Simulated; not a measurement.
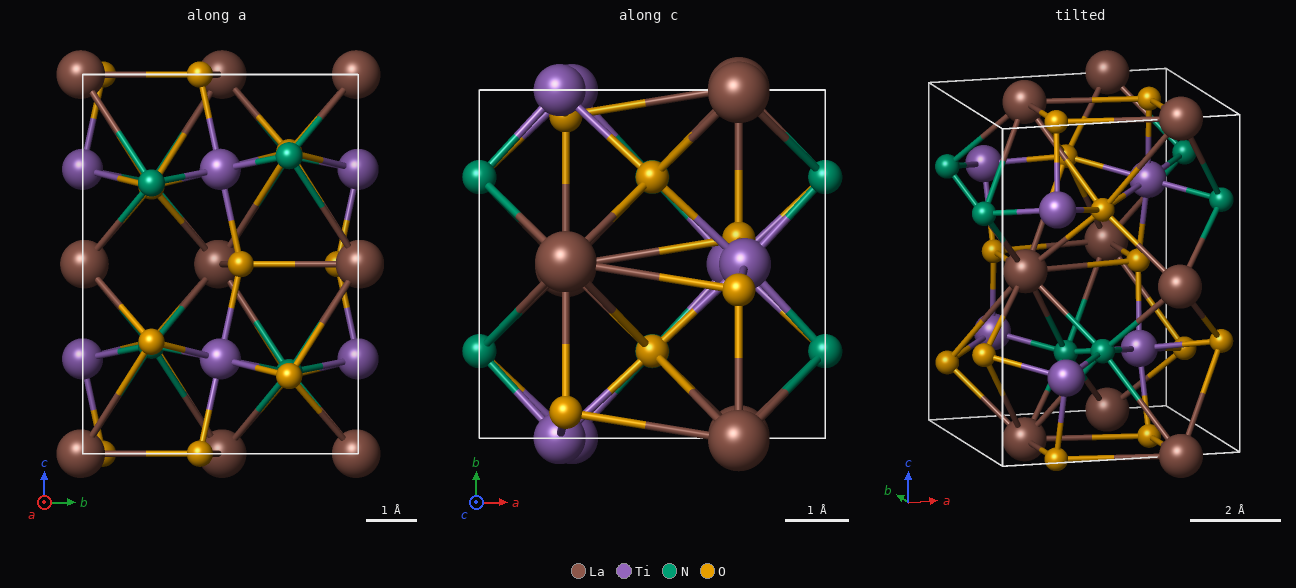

We look at a ball-and-stick model of the crystal along the a axis, along the c axis and slightly off an axis. The conventional unit cell is drawn as a box.

The lattice constants are a = 5.527 Å, b = 5.562 Å, c = 7.655 Å, α = 90.00°, β = 90.00°, γ = 90.00°.

Sticks mark La–N up to 3.19 Å, La–O up to 3.08 Å, N–Ti up to 2.41 Å, O–Ti up to 2.53 Å (cut-off distances).

Question: Count the atoms and give the formula.

Answer: LaTiNO2. The cell holds 4 La, 4 Ti, 4 N, 8 O, counting shared atoms by their share.

Question: Identify the Bravais lattice.

Answer: Body-centred orthorhombic.

Question: What space-group symmetry does the structure have?

Answer: I2_12_12_1 (No. 24), with La on 4b, Ti on 4a, N on 4c, O on 4b and O on 4c.

The initial geometry was a structure listed in the Materials Project. The picture shows the end point of a geometry optimisation with DFT, LDA, plane waves, PAW.

Run time: the LDA relaxation behind this (10 atoms in its input) took 1.7 min (wall time) on 2 threads of AMD EPYC 7R13 (Zen 3), with a peak memory of 0.78 GiB. The host was shared, so the time is rough. The program was a development build.
